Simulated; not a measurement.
# Cd$_{7}$BiTe$_{8}$: a changed input and its effect

System: Cd$_{7}$BiTe$_{8}$ (defect cell, 16 atoms in the cell, total charge +1).
Method of the first run: DFT PBE, scalar-relativistic, plane waves, PAW, no spin polarisation.

The structure derives from an entry of the Crystallography Open Database. Text and figures count atoms from 1; the logs count them from 0 in places.

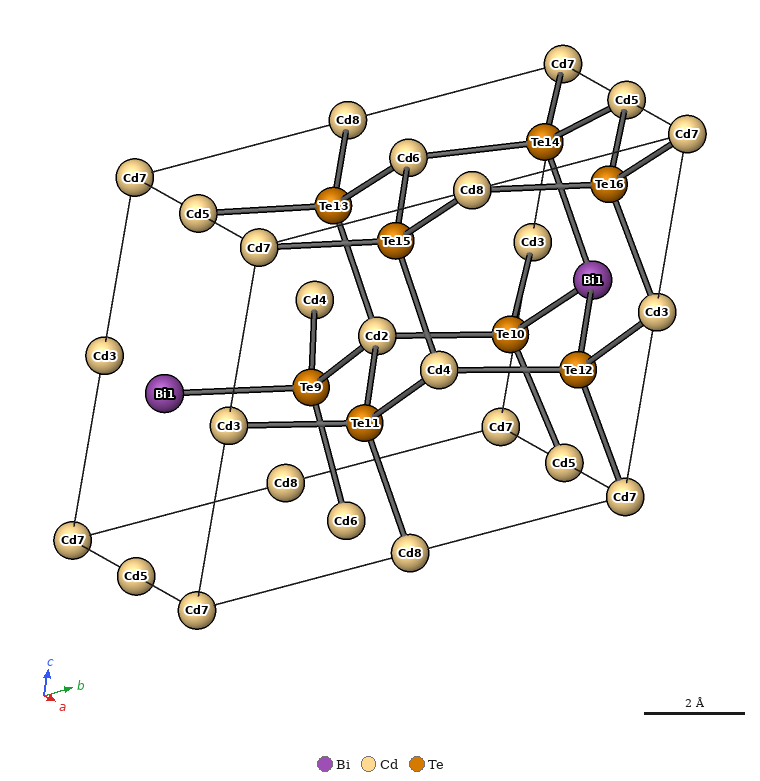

Fig. 1: The starting structure (ball-and-stick view of the cell of the calculation, seen slightly off an axis; atoms are numbered from 1 in the order of the input). An atom can appear more than once, as a periodic image. Near neighbours in the periodic cell (some may lie outside the picture): Bi has 4 Te at 3.04 to 3.06 Å; Cd has 4 Te at 2.83 to 2.86 Å; Te has 1 Bi at 3.04 to 3.06 Å and 3 Cd at 2.83 to 2.86 Å; Te has 4 Cd at 2.83 to 2.85 Å.

The input, the first run:
```yaml
crystal:
  lattice:
    - [0.0, 6.6173732368, -6.6173732368]
    - [6.6173732368, 6.6173732368, 0.0]
    - [6.6173732368, 0.0, -6.6173732368]
  atoms:
    - { symbol: Bi, position: [0.4971437751, 4.05129e-05, 0.4991347987] }
    - { symbol: Cd, position: [0.5049796167, 0.4939281925, 0.505021849] }
    - { symbol: Cd, position: [-0.0045485142, 0.0048627695, 0.5050597504] }
    - { symbol: Cd, position: [-0.0051917479, 0.4960112286, 0.5047826032] }
    - { symbol: Cd, position: [0.5048474508, 0.0047350436, -0.0047073834] }
    - { symbol: Cd, position: [0.5048285169, 0.4954703642, -0.0048110905] }
    - { symbol: Cd, position: [-0.0042635236, 0.0039723963, -0.0035847324] }
    - { symbol: Cd, position: [-5.9867e-05, 0.4998808132, 0.0001898652] }
    - { symbol: Te, position: [0.3654274484, 0.3998814898, 0.3655954497] }
    - { symbol: Te, position: [0.3668324374, 0.8646362732, 0.3665801261] }
    - { symbol: Te, position: [0.875613363, 0.3756281426, 0.3734081882] }
    - { symbol: Te, position: [0.8964831469, 0.8687329129, 0.3700947078] }
    - { symbol: Te, position: [0.3732775865, 0.3755413363, 0.8756722128] }
    - { symbol: Te, position: [0.369216158, 0.8674360217, 0.8964418693] }
    - { symbol: Te, position: [0.8756878103, 0.3752266523, 0.8756937169] }
    - { symbol: Te, position: [0.8757348997, 0.8733256238, 0.8758925257] }
  host:
    lattice:
      - [0.0, 3.3086866184, 3.3086866184]
      - [3.3086866184, 0.0, 3.3086866184]
      - [3.3086866184, 3.3086866184, 0.0]
    atoms:
      - { symbol: Cd, position: [0.0, 0.0, 0.0] }
      - { symbol: Te, position: [0.25, 0.25, 0.25] }
total_charge: 1
basis:
  ecutwfc: 420
  xc_grid: 2
kpoints:
  mp_grid: { grid: [3, 3, 3], shift: [0.0, 0.0, 0.0] }
hamiltonian:
  xc: pbe
scf:
  occupations: { method: gaussian, width: 0.01 }
output:
  forces: true
  stress: false
  eigenvalues: true
  charged_corrections:
    defect_position: [0.5, 0.0, 0.5]
    epsilon: [[12.5827, 0.0, 0.0], [0.0, 12.5827, 0.0], [0.0, 0.0, 12.5827]]
  write_density: true
  write_potential: true
  elf: true
  volumetric_format: npy
relax:
  adjacent_minimum: "off"
  f_tol: 0.025
  max_steps: 45
```

Command:
```bash
dft run input.yaml --threads 2 --pin off --max-ram 5120MiB --backend cpu --events-out ev --progress --plain --runs-dir out
```

Hardware: 2 threads of Arm Neoverse V2, 112 GiB of memory available, shared host.

Output, shortened to warnings, some set-up lines, iterations and results (the first run):
```
Basis set: ecut = 420 eV, 11311 PW (Γ), exchange–correlation on 128×128×128 points (8 copies of the dense FFT grid, shifted against one another)
Symmetry: 1 space group operations
k-points: 14 of 27 (time reversal used)
Initial density: superposition of atomic densities (neutral atoms scaled as one to the charged cell's electrons: chi_scale 0, normalization atom), corrected by the library's trained network
[...]
SCF iter   1: F=—  HF=-126031.511037 eV  |F-HF|=—  |Δ(HF+E_count)|=         —  Δρ=1.42e-2  dr2=1.23e0  ethr=1.77e-3  ⟨swp⟩=6.0  Hψ=8491  notcnv=0  defer=124
SCF iter   2: F=—  HF=-126031.086154 eV  |F-HF|=—  |Δ(HF+E_count)|=   4.25e-1  Δρ=3.03e-3  dr2=8.43e-2  ethr=4.35e-4  ⟨swp⟩=2.0  Hψ=3654  notcnv=0  defer=322
SCF iter   3: F=—  HF=-126031.060116 eV  |F-HF|=—  |Δ(HF+E_count)|=   2.60e-2  Δρ=1.32e-3  dr2=1.59e-2  ethr=2.99e-5  ⟨swp⟩=2.8  Hψ=3192  notcnv=0  defer=322
SCF iter   4: F=—  HF=-126031.055328 eV  |F-HF|=—  |Δ(HF+E_count)|=   4.79e-3  Δρ=2.56e-4  dr2=7.19e-4  ethr=5.66e-6  ⟨swp⟩=3.0  Hψ=3149  notcnv=0  defer=322
SCF iter   5: F=—  HF=-126031.055685 eV  |F-HF|=—  |Δ(HF+E_count)|=   3.57e-4  Δρ=9.62e-5  dr2=9.72e-5  ethr=2.55e-7  ⟨swp⟩=2.0  Hψ=3689  notcnv=0  defer=322
[... 16 lines ...]
SCF iter   5: F=—  HF=-126031.072363 eV  |F-HF|=—  |Δ(HF+E_count)|=   2.66e-4  Δρ=1.39e-5  dr2=1.56e-6  ethr=5.95e-9  ⟨swp⟩=2.0  Hψ=3691  notcnv=0  defer=313
SCF iter   6: F=—  HF=-126031.072364 eV  |F-HF|=—  |Δ(HF+E_count)|=   1.47e-6  Δρ=5.73e-6  dr2=2.17e-7  ethr=5.54e-10  ⟨swp⟩=2.0  Hψ=3957  notcnv=0  defer=313
SCF iter   7: F=-126031.072364 eV  HF=-126031.072364 eV  |F-HF|=3.25e-8  |Δ(HF+E_count)|=   1.58e-7  Δρ=2.06e-6  dr2=2.65e-8  ethr=3.55e-11  ⟨swp⟩=17.2  Hψ=17939  notcnv=0
SCF 3 converged in 7 iterations: F = -126031.072364 eV  dr2 = 2.65e-8
relax step   3: F+E_penalty+E_count = -126031.07236428 eV  Δ(F+E_penalty+E_count) = -1.656e-2 eV  max|allowed force component| = 1.212e-2 eV/Å  Δτ_max = 0.0259 Å  (7 SCF …
SCF converged after 7 iterations
Free energy (F): -126031.072364 eV
Harris-Foulkes:  -126031.072364 eV  (|F-HF|=3.25e-8)
Internal energy: -126031.072364 eV  (E = F + TS)
E sigma→0 (E₀):  -126031.072364 eV
Fermi energy:    7.245697 eV
--- Per-component energies (eV) ---
  E_band       = -6100.182672
  E_kinetic    = 5267.100599
  E_local      = -42369.714595  (includes V_loc(G=0)·N_el)
  E_nonlocal   = -1688.127559
  E_hartree    = 21157.735354
  E_xc         = -2372.413921
  E_vxc        = -2514.696992  (∫ρ·V_xc dr)
  E_paw        = -76545.879994  (= ΣΔE_a)
  E_vpaw       = -7110.210938  (= ΣTr[D̂ρ^β])
  E_aug_tail   = -0.001656  (compensation charges beyond the density's cutoff)
  E_ewald      = -29479.770592
  E_smearing   = -0.000000  (= −TS)
  E_closure    = 0.000000  (closes the sum)
  E_deformation_potential = 12.063967  (in the stress; not in F)
  Σ components = -126031.072364   (vs F -126031.072364, Δ=0.00e0)
--- Forces (eV/Å), atoms counted from 1 ---
  atom   1  Bi    -0.00137778     0.00590763     0.00212732
  atom   2  Cd    -0.00086207    -0.00086206     0.00121776
  atom   3  Cd     0.00453451     0.00113310    -0.00263059
  atom   4  Cd     0.00176149    -0.00442232     0.00268112
  atom   5  Cd    -0.00190619     0.00130411    -0.00001580
  atom   6  Cd    -0.00491708     0.00090555     0.00420840
  atom   7  Cd     0.00054418     0.00175777     0.00333357
  atom   8  Cd     0.00033890     0.00089753    -0.00111897
  atom   9  Te    -0.00322425    -0.00429908    -0.01211946
  atom  10  Te     0.00894175     0.00720518    -0.00483747
  atom  11  Te     0.00018267     0.00035411    -0.00038732
  atom  12  Te    -0.00609229    -0.00486606     0.00551083
  atom  13  Te     0.00173280     0.00066296    -0.00042498
  atom  14  Te     0.00271877    -0.00417613     0.00031197
  atom  15  Te    -0.00199176    -0.00125411     0.00010795
  atom  16  Te    -0.00038352    -0.00024373     0.00203378
  max |Σ_I F_I| component: 4.44e-6 eV/Å
--- Charged-cell corrections in eV (Makov–Payne, q = +1.000 e, ε = 12.583) ---
  F (periodic)     = -126031.072364  (uncorrected; the corrections below are reported, never added to it)
  E_corr1          = +0.198225  (monopole, q²α_M/2εL)
  F Makov-Payne    = -126030.874139  (F + E_corr1; no measured alignment; for a localised charge, not one spread in a band: unchecked)
  no potential alignment in this run, which stands beside a crystal: run the host's input off dft write-host-input, and read the two finished runs by dft place-levels (neither reads a slab, a wire or a sheet, whose cell leaves a vacuum)
--- Relaxed structure (3 steps of the walk, 2 accepted, 0 SCFs on fresh bases) ---
[...]
```

The input of the second run differs as follows (lines with − go, lines with + come):
```diff
-total_charge: 1
+total_charge: -1
-  write_density: true
-  write_potential: true
-  elf: true
-  volumetric_format: npy
```

Predict how the results change.

The total energies belong to different systems, so their difference says nothing on which is more stable or more accurate. The gap of 0.69 eV on the mesh closes. A charged cell is computed with a uniform neutralising background, so its energy and pressure depend on the cell and aren't those of a real crystal. The SCF takes 126 iterations over all geometry steps against 20. On the same kind of shared host the second run took about 4.2 times as long.

Output, shortened to warnings, some set-up lines, iterations and results (the second run):
```
Basis set: ecut = 420 eV, 11311 PW (Γ), exchange–correlation on 128×128×128 points (8 copies of the dense FFT grid, shifted against one another)
Symmetry: 1 space group operations
k-points: 14 of 27 (time reversal used)
Initial density: superposition of atomic densities (neutral atoms scaled as one to the charged cell's electrons: chi_scale 0, normalization atom), corrected by the library's trained network
[...]
SCF iter   1: F=—  HF=-126014.962576 eV  |F-HF|=—  |Δ(HF+E_count)|=         —  Δρ=1.62e-2  dr2=3.23e0  ethr=1.77e-3  ⟨swp⟩=6.3  Hψ=8714  notcnv=0  defer=96
SCF iter   2: F=—  HF=-126014.724540 eV  |F-HF|=—  |Δ(HF+E_count)|=   2.38e-1  Δρ=1.88e-2  dr2=1.63e0  ethr=1.14e-3  ⟨swp⟩=3.0  Hψ=4937  notcnv=0  defer=307
SCF iter   3: F=—  HF=-126014.248637 eV  |F-HF|=—  |Δ(HF+E_count)|=   4.76e-1  Δρ=3.36e-3  dr2=3.93e-1  ethr=5.73e-4  ⟨swp⟩=2.1  Hψ=4188  notcnv=0  defer=309
SCF iter   4: F=—  HF=-126014.222339 eV  |F-HF|=—  |Δ(HF+E_count)|=   2.63e-2  Δρ=2.87e-3  dr2=2.57e-1  ethr=1.38e-4  ⟨swp⟩=2.0  Hψ=2407  notcnv=0  defer=309
SCF iter   5: F=—  HF=-126014.201807 eV  |F-HF|=—  |Δ(HF+E_count)|=   2.05e-2  Δρ=1.75e-3  dr2=8.48e-2  ethr=9.04e-5  ⟨swp⟩=2.0  Hψ=2370  notcnv=0  defer=309
[... 142 lines ...]
SCF iter   2: F=—  HF=-126014.751222 eV  |F-HF|=—  |Δ(HF+E_count)|=   4.40e-6  Δρ=5.11e-6  dr2=4.10e-7  ethr=1.93e-10  ⟨swp⟩=2.0  Hψ=3962  notcnv=0
SCF iter   3: F=—  HF=-126014.751222 eV  |F-HF|=—  |Δ(HF+E_count)|=   2.74e-8  Δρ=3.77e-6  dr2=2.96e-7  ethr=1.44e-10  ⟨swp⟩=2.1  Hψ=3661  notcnv=0
SCF iter   4: F=-126014.751222 eV  HF=-126014.751222 eV  |F-HF|=5.03e-8  |Δ(HF+E_count)|=   5.33e-8  Δρ=1.98e-6  dr2=6.35e-8  ethr=3.52e-11  ⟨swp⟩=3.0  Hψ=8164  notcnv=0
SCF 13 converged in 4 iterations: F = -126014.751222 eV  dr2 = 6.35e-8
relax step  13: F+E_penalty+E_count = -126014.75122163 eV  Δ(F+E_penalty+E_count) = -3.141e-7 eV  max|allowed force component| = 2.330e-2 eV/Å  Δτ_max = 0.0000 Å  (4 SCF …
SCF converged after 4 iterations
Free energy (F): -126014.751222 eV
Harris-Foulkes:  -126014.751222 eV  (|F-HF|=5.03e-8)
Internal energy: -126014.749637 eV  (E = F + TS)
E sigma→0 (E₀):  -126014.750429 eV
Entropy (-TS):   -0.001585 eV (-0.099 meV/atom)
Fermi energy:    8.430560 eV
--- Per-component energies (eV) ---
  E_band       = -6077.672671
  E_kinetic    = 5287.044984
  E_local      = -42131.451966  (includes V_loc(G=0)·N_el)
  E_nonlocal   = -1687.497206
  E_hartree    = 21049.663276
  E_xc         = -2388.468412
  E_vxc        = -2535.713791  (∫ρ·V_xc dr)
  E_paw        = -76546.089904  (= ΣΔE_a)
  E_vpaw       = -7109.375607  (= ΣTr[D̂ρ^β])
  E_aug_tail   = -0.001791  (compensation charges beyond the density's cutoff)
  E_ewald      = -29597.948618
  E_smearing   = -0.001585  (= −TS)
  E_closure    = 0.000000  (closes the sum)
  E_deformation_potential = -12.063967  (in the stress; not in F)
  Σ components = -126014.751222   (vs F -126014.751222, Δ=0.00e0)
--- Forces (eV/Å), atoms counted from 1 ---
  atom   1  Bi     0.00070993    -0.00237834     0.00115373
  atom   2  Cd     0.00351662     0.00198960    -0.00514033
  atom   3  Cd     0.00235269     0.00253777     0.00010998
  atom   4  Cd    -0.00367093    -0.00690235    -0.00033051
  atom   5  Cd     0.00249508     0.00608577     0.00053976
  atom   6  Cd    -0.00411257     0.00059927    -0.00030708
  atom   7  Cd    -0.00321396     0.00300577     0.00526224
  atom   8  Cd    -0.00056564    -0.00348933     0.00550000
  atom   9  Te    -0.00201199    -0.01069106     0.00409067
  atom  10  Te     0.02330229    -0.00027438    -0.00173027
  atom  11  Te    -0.00379908     0.00324389    -0.01486468
  atom  12  Te     0.00530153    -0.00534961     0.00112620
  atom  13  Te     0.00067270     0.00090746    -0.00191057
  atom  14  Te    -0.00598356    -0.00638611     0.01032649
  atom  15  Te    -0.00761425     0.00551313    -0.00222481
  atom  16  Te    -0.00736460     0.01158996    -0.00158961
  max |Σ_I F_I| component: 1.43e-5 eV/Å
--- Charged-cell corrections in eV (Makov–Payne, q = -1.000 e, ε = 12.583) ---
  F (periodic)     = -126014.751222  (uncorrected; the corrections below are reported, never added to it)
  E_corr1          = +0.198225  (monopole, q²α_M/2εL)
  F Makov-Payne    = -126014.552997  (F + E_corr1; no measured alignment; for a localised charge, not one spread in a band: unchecked)
  no potential alignment in this run, which stands beside a crystal: run the host's input off dft write-host-input, and read the two finished runs by dft place-levels (neither reads a slab, a wire or a sheet, whose cell leaves a vacuum)
--- Relaxed structure (13 steps of the walk, 13 accepted, 0 SCFs on fresh bases) ---
[...]
```

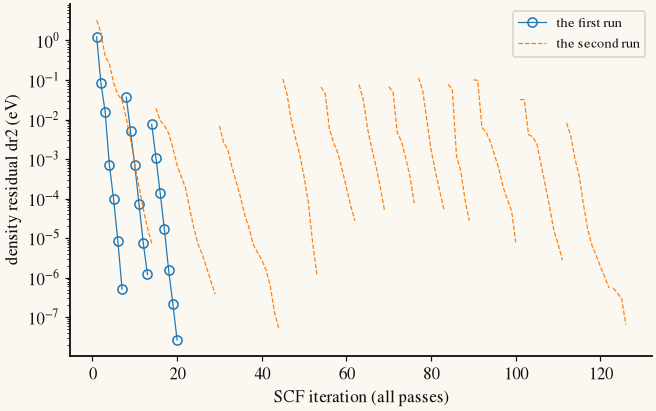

Fig. 2: Convergence of the two runs: density residual dr2 against the SCF iteration. A break in a curve parts two SCF passes. The first run takes 20 iterations in all, and the second run takes 126.

The two runs side by side:

| quantity | the first run | the second run |
| --- | --- | --- |
| outcome | converged | converged |
| free energy per atom (eV) | −7876.9420 | −7875.9220 |
| gap on the mesh (eV) | 0.69 | 0.00 |
| largest force (eV/Å) | 0.013 | 0.023 |
| SCF iterations | 20 | 126 |
| irreducible k-points | 14 | 14 |
| wall time (shared host) | 6.8 min | 28 min |

For both runs: The cell is charged and computed with a neutralising background, so its energy and pressure depend on the cell and aren't those of a real crystal. Spin–orbit coupling is left out, which matters for Bi.
